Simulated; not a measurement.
Molecular dynamics of MgO (part 1 of 2)

The run: molecular dynamics of MgO (P1, 16 atoms in the cell). Method and program: DFT LDA, scalar-relativistic, plane waves, PAW, no spin polarisation.

The structure derives from an entry of the Crystallography Open Database. One setting was made poor on purpose. It belongs to a series of runs on one base structure; here: dynamics from the last frame of the run before.

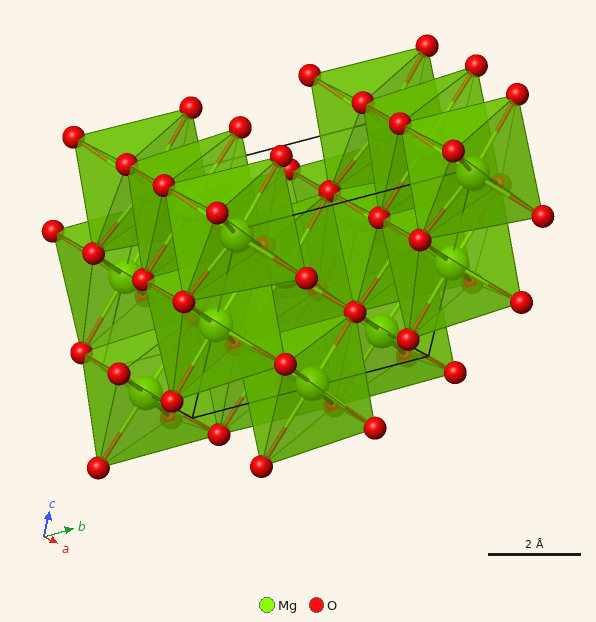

Figure 1. The structure as given in the input (polyhedral view of the cell of the calculation, set on other vectors, seen slightly off an axis; polyhedra are completed across the faces of the cell).

Results in brief

- outcome: finished
- mean temperature over the second half: 1549 K
- trajectory: 200 steps, 200 fs
- ensemble: nvt_langevin
- temperature in the input: 1560.0 K
- time step: 1 fs
- space group of the start (tolerance 0.01 Å): P1 (1)
- electrons treated: 128
- potential energy (free energy of the electrons) (last step): −19674.5623 eV
- Fermi energy (last step): 14.632 eV
- largest force (length of the vector) (last step): 5.873 eV/Å
- hardware: 1 thread of Arm Neoverse V1, 24 GiB of memory available, shared host
- wall time: 5.2 min
- peak memory: 0.39 GiB

Remarks

Warnings of the run: the SCF threshold is loose for the printed forces. A deliberately poor setting: loose scf. The k-point mesh may be coarse for a cell of this size, so the results may not be converged. So short a trajectory is not equilibrated. The logged temperature at the start can lie below the typed one, since it is counted over all degrees of freedom.

Input file
```yaml
crystal:
  lattice:
    - [0.0, 3.895, 3.895]
    - [3.895, 0.0, 3.895]
    - [3.895, 3.895, 0.0]
  atoms:
    - { symbol: Mg, position: [0.00586962, 0.03404793, -0.03309293] }
    - { symbol: O, position: [0.24970711, 0.24013806, 0.26614829] }
    - { symbol: Mg, position: [-0.01312608, 0.00208757, 0.49716073] }
    - { symbol: O, position: [0.25089699, 0.2255729, 0.76729095] }
    - { symbol: Mg, position: [9.722e-05, 0.51495297, 0.00028495] }
    - { symbol: O, position: [0.23468842, 0.77002307, 0.24834036] }
    - { symbol: Mg, position: [0.00632817, 0.50168167, 0.49197324] }
    - { symbol: O, position: [0.24319428, 0.76200708, 0.73066225] }
    - { symbol: Mg, position: [0.52291902, -0.01063479, 0.02377924] }
    - { symbol: O, position: [0.73155342, 0.24865742, 0.26085131] }
    - { symbol: Mg, position: [0.51671547, -0.03297037, 0.49258258] }
    - { symbol: O, position: [0.73256108, 0.27914099, 0.76329678] }
    - { symbol: Mg, position: [0.51162875, 0.48961038, 0.01131103] }
    - { symbol: O, position: [0.77233145, 0.74186072, 0.23003298] }
    - { symbol: Mg, position: [0.47763606, 0.49214688, 0.50060336] }
    - { symbol: O, position: [0.74242718, 0.74639029, 0.75676876] }
basis:
  ecutwfc: 420.0
kpoints:
  mp_grid: { grid: [2, 2, 2] }
hamiltonian:
  xc: lda
scf:
  occupations: { method: fermi_dirac, width: 0.05 }
  lower_state_search: "off"
  convergence: { dr2_threshold: 0.01 }
  max_iter: 87
md:
  timestep: 1
  n_steps: 200
  ensemble: nvt_langevin
  temperature: 1560.0
  initial_velocities: maxwell_boltzmann
  seed: 134124
  friction: 0.02
```

Run as:
```bash
dft run input.yaml --threads 1 --pin off --max-ram 3072MiB --backend cpu --events-out ev --progress --plain --runs-dir out
```

The program's output
```
Warning: md: disabling space-group detection — thermal motion breaks the input geometry's symmetry, so no spatial operation reduces the k-mesh or symmetrises the density; time reversal is kept, so that k and −k are solved as one point where they differ and the mesh holds both, and exact exchange and, on two spinor components, a DFT+U term hold to it where the run has them: on two components no moment then forms, and a state that bears one, which a typed moment (crystal.atoms[].spin; refused beside efield: under a hybrid functional) reaches, can lie lower, under hf by electronvolts; crystal.symmetry.detect: false (a key that needs symmetry detection or time reversal refuses this as the deck is read) with time_reversal: false beside it drops time reversal too
Warning: scf.convergence.dr2_threshold = 1e-2 eV is looser than this run's default, which is 1e-7 eV or tighter. The error in the forces grows as the threshold's square root, so leave the key out unless less accurate forces are enough
Engine: dft, aarch64-unknown-linux-gnu
Pseudopotentials: kind: paw
Pseudopotential: Mg, paw, valence charge 10, recommended cutoff 420 eV (normal), Mg.paw
Pseudopotential: O, paw, valence charge 6, recommended cutoff 420 eV (normal), O.paw
Functional definition: SPW92
  exchange = slater_x
  correlation = pw_c
Crystal: 16 atoms, lattice volume = 118.182 Å³
Basis set: ecut = 420 eV, 2277 PW (Γ)
Bands: 80, of which v1, the nominal top of the filled ones, is band 64 counted from 1 (63 counted from 0)
Symmetry: 1 space group operations
k-points: 8
Non-local potential: Mg, projectors of the file, l = 0: 3, l = 1: 2, l = 2: 1
Non-local potential: O, projectors of the file, l = 0: 2, l = 1: 2, l = 2: 1
PAW form: soft (Blöchl's): semilocal exchange-correlation on the pseudo side does not see the compensation charge
PAW frozen core: Mg, regenerated for the run's functional, and the local potential with it (the file was generated under x = pbe(κ = 0.804, μ = 0.2195149727645171), c = pbe(β = 0.06672455060314922))
PAW frozen core: O, regenerated for the run's functional, and the local potential with it (the file was generated under x = pbe(κ = 0.804, μ = 0.2195149727645171), c = pbe(β = 0.06672455060314922))
PAW one-centre angular grid: Mg, 110 points (default); XC on 64 Gauss nodes
PAW one-centre angular grid: O, 110 points (default); XC on 64 Gauss nodes
Initial density: superposition of atomic densities (neutral atoms: chi_scale 0, normalization atom), corrected by the library's trained network
Initial wavefunctions: pseudopotential atomic-orbital guess
Functional: x = slater, c = lda
SCF iter   1: F=—  HF=-19675.046409 eV  |F-HF|=—  |Δ(HF+E_count)|=         —  Δρ=2.18e-2  dr2=4.12e-1  ethr=1.77e-3  ⟨swp⟩=5.9  Hψ=2611  notcnv=0  defer=6
preconditioner: auto → Resta (q_TF=auto, 2.765 Å⁻¹)  ε∞=3.4  [insulator: Δε(μ)=6.855 eV  Ē_g=17.786 eV  σ=0.050 eV  W_gap=1.00  n_scr=50 (ndim 8)  ℏωp=27.3 eV  f_vac=0.000  D(μ)=0.00/eV (n_scr^D=0)  ε∞_Penn≈3.4]
SCF iter   2: F=—  HF=-19674.884103 eV  |F-HF|=—  |Δ(HF+E_count)|=   1.62e-1  Δρ=5.60e-3  dr2=1.84e-2  ethr=3.22e-4  ⟨swp⟩=2.2  Hψ=1049  notcnv=0  defer=63
iter 3 did not close the SCF: its close was put off for the readings that it lacked (scf_convergence_deferred on its scf_iter line)
SCF iter   3: F=-19674.873133 eV  HF=-19674.874460 eV  |F-HF|=1.33e-3  |Δ(HF+E_count)|=   9.64e-3  Δρ=2.23e-3  dr2=2.93e-3  ethr=1.44e-5  ⟨swp⟩=2.4  Hψ=961  notcnv=0  defer=63
iter 4 did not close the SCF: its close was put off for the readings that it lacked (scf_convergence_deferred on its scf_iter line)
SCF iter   4: F=-19674.873501 eV  HF=-19674.873534 eV  |F-HF|=3.24e-5  |Δ(HF+E_count)|=   9.27e-4  Δρ=4.21e-4  dr2=7.95e-5  ethr=2.29e-6  ⟨swp⟩=3.0  Hψ=1168  notcnv=0  defer=63
iter 5 did not close the SCF: its close was put off for the readings that it lacked (scf_convergence_deferred on its scf_iter line)
SCF iter   5: F=-19674.873512 eV  HF=-19674.873513 eV  |F-HF|=5.83e-7  |Δ(HF+E_count)|=   2.09e-5  Δρ=4.84e-5  dr2=1.70e-6  ethr=6.21e-8  ⟨swp⟩=2.4  Hψ=884  notcnv=0  defer=63
SCF iter   6: F=-19674.873512 eV  HF=-19674.873513 eV  |F-HF|=4.37e-7  |Δ(HF+E_count)|=   5.05e-8  Δρ=2.47e-5  dr2=4.67e-7  ethr=1.33e-9  ⟨swp⟩=1.0  Hψ=1749  notcnv=0
SCF 1 converged in 6 iterations: F = -19674.873512 eV  dr2 = 4.67e-7
  greatest PAW one-centre occupation: 1.002 electrons in one spin orbital (limit 2), on the Mg atom at site 0 (counted from 0), in its partial waves of l = 1
md step     0: t =     0.00 fs  T =  1462.5 K  F+E_penalty+E_count = -19674.87351215 eV  E_kin = 3.024684 eV  (6 SCF iters)
Initial density: handed on by an earlier stage of this run
Initial wavefunctions: those handed on with the density
iter 1 solved again at ethr=6.97e-6 eV; its pass at ethr=3.10e-3 eV (dr2=8.92e-3 eV) is discarded
SCF iter   1: F=—  HF=-19674.930062 eV  |F-HF|=—  |Δ(HF+E_count)|=         —  Δρ=2.93e-3  dr2=8.79e-3  ethr=6.97e-6  ⟨swp⟩=2.6  Hψ=3114  notcnv=0
preconditioner: auto → Resta (q_TF=auto, 2.765 Å⁻¹)  ε∞=3.3  [insulator: Δε(μ)=7.019 eV  Ē_g=17.917 eV  σ=0.050 eV  W_gap=1.00  n_scr=50 (ndim 8)  ℏωp=27.3 eV  f_vac=0.000  D(μ)=0.00/eV (n_scr^D=0)  ε∞_Penn≈3.3]
SCF iter   2: F=-19674.926096 eV  HF=-19674.927534 eV  |F-HF|=1.44e-3  |Δ(HF+E_count)|=   2.53e-3  Δρ=1.52e-3  dr2=2.35e-3  ethr=6.86e-6  ⟨swp⟩=3.2  Hψ=1642  notcnv=0
SCF 2 converged in 2 iterations: F = -19674.926096 eV  dr2 = 2.35e-3
md step     1: t =     1.00 fs  T =  1445.6 K  F+E_penalty+E_count = -19674.92609630 eV  E_kin = 2.989766 eV  (2 SCF iters)
[... from here on the SCF iterations and repeated set-up lines of each step are left out, up to the last step ...]
SCF 3 converged in 2 iterations: F = -19674.955511 eV  dr2 = 5.47e-3
md step     2: t =     2.00 fs  T =  1358.9 K  F+E_penalty+E_count = -19674.95551096 eV  E_kin = 2.810501 eV  (2 SCF iters)
SCF 4 converged in 2 iterations: F = -19674.977311 eV  dr2 = 7.75e-3
md step     3: t =     3.00 fs  T =  1347.3 K  F+E_penalty+E_count = -19674.97731124 eV  E_kin = 2.786356 eV  (2 SCF iters)
md step     4: t =     4.00 fs  T =  1405.5 K  F+E_penalty+E_count = -19674.98500577 eV  E_kin = 2.906867 eV  (2 SCF iters)
md step     5: t =     5.00 fs  T =  1378.7 K  F+E_penalty+E_count = -19674.95665653 eV  E_kin = 2.851330 eV  (2 SCF iters)
md step     6: t =     6.00 fs  T =  1247.2 K  F+E_penalty+E_count = -19674.88657057 eV  E_kin = 2.579328 eV  (2 SCF iters)
md step     7: t =     7.00 fs  T =  1182.5 K  F+E_penalty+E_count = -19674.79062870 eV  E_kin = 2.445650 eV  (2 SCF iters)
md step     8: t =     8.00 fs  T =  1057.9 K  F+E_penalty+E_count = -19674.66957727 eV  E_kin = 2.187923 eV  (2 SCF iters)
md step     9: t =     9.00 fs  T =  1037.4 K  F+E_penalty+E_count = -19674.53797338 eV  E_kin = 2.145587 eV  (2 SCF iters)
md step    10: t =    10.00 fs  T =   967.5 K  F+E_penalty+E_count = -19674.40239369 eV  E_kin = 2.000943 eV  (2 SCF iters)
md step    11: t =    11.00 fs  T =   906.6 K  F+E_penalty+E_count = -19674.26685449 eV  E_kin = 1.875030 eV  (2 SCF iters)
md step    12: t =    12.00 fs  T =   847.1 K  F+E_penalty+E_count = -19674.16309626 eV  E_kin = 1.751993 eV  (2 SCF iters)
md step    13: t =    13.00 fs  T =   718.0 K  F+E_penalty+E_count = -19674.09051822 eV  E_kin = 1.484841 eV  (2 SCF iters)
md step    14: t =    14.00 fs  T =   615.6 K  F+E_penalty+E_count = -19674.04659656 eV  E_kin = 1.273175 eV  (2 SCF iters)
md step    15: t =    15.00 fs  T =   675.8 K  F+E_penalty+E_count = -19674.02455810 eV  E_kin = 1.397751 eV  (2 SCF iters)
md step    16: t =    16.00 fs  T =   780.1 K  F+E_penalty+E_count = -19674.01300380 eV  E_kin = 1.613395 eV  (2 SCF iters)
md step    17: t =    17.00 fs  T =   704.6 K  F+E_penalty+E_count = -19674.04542541 eV  E_kin = 1.457274 eV  (2 SCF iters)
md step    18: t =    18.00 fs  T =   803.9 K  F+E_penalty+E_count = -19674.11913374 eV  E_kin = 1.662670 eV  (2 SCF iters)
md step    19: t =    19.00 fs  T =   847.0 K  F+E_penalty+E_count = -19674.20940133 eV  E_kin = 1.751746 eV  (2 SCF iters)
md step    20: t =    20.00 fs  T =   931.5 K  F+E_penalty+E_count = -19674.33373444 eV  E_kin = 1.926483 eV  (2 SCF iters)
md step    21: t =    21.00 fs  T =  1069.8 K  F+E_penalty+E_count = -19674.47746514 eV  E_kin = 2.212540 eV  (2 SCF iters)
md step    22: t =    22.00 fs  T =  1071.0 K  F+E_penalty+E_count = -19674.61983834 eV  E_kin = 2.214927 eV  (2 SCF iters)
md step    23: t =    23.00 fs  T =  1193.1 K  F+E_penalty+E_count = -19674.75223174 eV  E_kin = 2.467619 eV  (2 SCF iters)
md step    24: t =    24.00 fs  T =  1345.0 K  F+E_penalty+E_count = -19674.86399119 eV  E_kin = 2.781758 eV  (2 SCF iters)
md step    25: t =    25.00 fs  T =  1452.6 K  F+E_penalty+E_count = -19674.95729709 eV  E_kin = 3.004265 eV  (2 SCF iters)
md step    26: t =    26.00 fs  T =  1637.2 K  F+E_penalty+E_count = -19675.00448702 eV  E_kin = 3.385897 eV  (2 SCF iters)
md step    27: t =    27.00 fs  T =  1675.7 K  F+E_penalty+E_count = -19675.00634436 eV  E_kin = 3.465604 eV  (2 SCF iters)
md step    28: t =    28.00 fs  T =  1705.9 K  F+E_penalty+E_count = -19674.97666453 eV  E_kin = 3.527996 eV  (2 SCF iters)
md step    29: t =    29.00 fs  T =  1616.9 K  F+E_penalty+E_count = -19674.91146209 eV  E_kin = 3.343909 eV  (2 SCF iters)
md step    30: t =    30.00 fs  T =  1597.2 K  F+E_penalty+E_count = -19674.83027225 eV  E_kin = 3.303256 eV  (2 SCF iters)
md step    31: t =    31.00 fs  T =  1668.5 K  F+E_penalty+E_count = -19674.74636411 eV  E_kin = 3.450688 eV  (2 SCF iters)
md step    32: t =    32.00 fs  T =  1717.4 K  F+E_penalty+E_count = -19674.64402318 eV  E_kin = 3.551908 eV  (2 SCF iters)
md step    33: t =    33.00 fs  T =  1663.7 K  F+E_penalty+E_count = -19674.52954161 eV  E_kin = 3.440882 eV  (2 SCF iters)
md step    34: t =    34.00 fs  T =  1699.9 K  F+E_penalty+E_count = -19674.42137598 eV  E_kin = 3.515753 eV  (2 SCF iters)
md step    35: t =    35.00 fs  T =  1756.4 K  F+E_penalty+E_count = -19674.33542268 eV  E_kin = 3.632510 eV  (2 SCF iters)
md step    36: t =    36.00 fs  T =  1692.3 K  F+E_penalty+E_count = -19674.28341753 eV  E_kin = 3.499929 eV  (2 SCF iters)
md step    37: t =    37.00 fs  T =  1622.7 K  F+E_penalty+E_count = -19674.25594990 eV  E_kin = 3.355969 eV  (2 SCF iters)
md step    38: t =    38.00 fs  T =  1560.6 K  F+E_penalty+E_count = -19674.24855478 eV  E_kin = 3.227555 eV  (2 SCF iters)
md step    39: t =    39.00 fs  T =  1563.5 K  F+E_penalty+E_count = -19674.26603639 eV  E_kin = 3.233577 eV  (2 SCF iters)
md step    40: t =    40.00 fs  T =  1587.9 K  F+E_penalty+E_count = -19674.29239481 eV  E_kin = 3.284059 eV  (2 SCF iters)
md step    41: t =    41.00 fs  T =  1767.9 K  F+E_penalty+E_count = -19674.30952461 eV  E_kin = 3.656314 eV  (2 SCF iters)
md step    42: t =    42.00 fs  T =  1656.1 K  F+E_penalty+E_count = -19674.31764779 eV  E_kin = 3.425110 eV  (2 SCF iters)
md step    43: t =    43.00 fs  T =  1602.2 K  F+E_penalty+E_count = -19674.31485610 eV  E_kin = 3.313567 eV  (2 SCF iters)
md step    44: t =    44.00 fs  T =  1484.0 K  F+E_penalty+E_count = -19674.28480467 eV  E_kin = 3.069226 eV  (2 SCF iters)
md step    45: t =    45.00 fs  T =  1518.9 K  F+E_penalty+E_count = -19674.22849696 eV  E_kin = 3.141230 eV  (2 SCF iters)
md step    46: t =    46.00 fs  T =  1495.2 K  F+E_penalty+E_count = -19674.15855486 eV  E_kin = 3.092225 eV  (2 SCF iters)
md step    47: t =    47.00 fs  T =  1547.9 K  F+E_penalty+E_count = -19674.07008858 eV  E_kin = 3.201327 eV  (2 SCF iters)
md step    48: t =    48.00 fs  T =  1459.6 K  F+E_penalty+E_count = -19673.96875594 eV  E_kin = 3.018596 eV  (2 SCF iters)
md step    49: t =    49.00 fs  T =  1475.2 K  F+E_penalty+E_count = -19673.85784310 eV  E_kin = 3.050881 eV  (2 SCF iters)
md step    50: t =    50.00 fs  T =  1308.5 K  F+E_penalty+E_count = -19673.72188226 eV  E_kin = 2.706100 eV  (2 SCF iters)
md step    51: t =    51.00 fs  T =  1202.2 K  F+E_penalty+E_count = -19673.58189965 eV  E_kin = 2.486308 eV  (2 SCF iters)
md step    52: t =    52.00 fs  T =  1129.6 K  F+E_penalty+E_count = -19673.48066304 eV  E_kin = 2.336211 eV  (2 SCF iters)
md step    53: t =    53.00 fs  T =  1055.3 K  F+E_penalty+E_count = -19673.41848909 eV  E_kin = 2.182576 eV  (2 SCF iters)
md step    54: t =    54.00 fs  T =  1286.0 K  F+E_penalty+E_count = -19673.37920893 eV  E_kin = 2.659563 eV  (2 SCF iters)
md step    55: t =    55.00 fs  T =  1435.5 K  F+E_penalty+E_count = -19673.36515500 eV  E_kin = 2.968821 eV  (2 SCF iters)
md step    56: t =    56.00 fs  T =  1514.3 K  F+E_penalty+E_count = -19673.36115360 eV  E_kin = 3.131766 eV  (2 SCF iters)
md step    57: t =    57.00 fs  T =  1537.4 K  F+E_penalty+E_count = -19673.36771376 eV  E_kin = 3.179681 eV  (2 SCF iters)
md step    58: t =    58.00 fs  T =  1437.0 K  F+E_penalty+E_count = -19673.39174061 eV  E_kin = 2.972045 eV  (2 SCF iters)
md step    59: t =    59.00 fs  T =  1461.6 K  F+E_penalty+E_count = -19673.43020126 eV  E_kin = 3.022745 eV  (2 SCF iters)
md step    60: t =    60.00 fs  T =  1524.3 K  F+E_penalty+E_count = -19673.48207767 eV  E_kin = 3.152518 eV  (2 SCF iters)
```
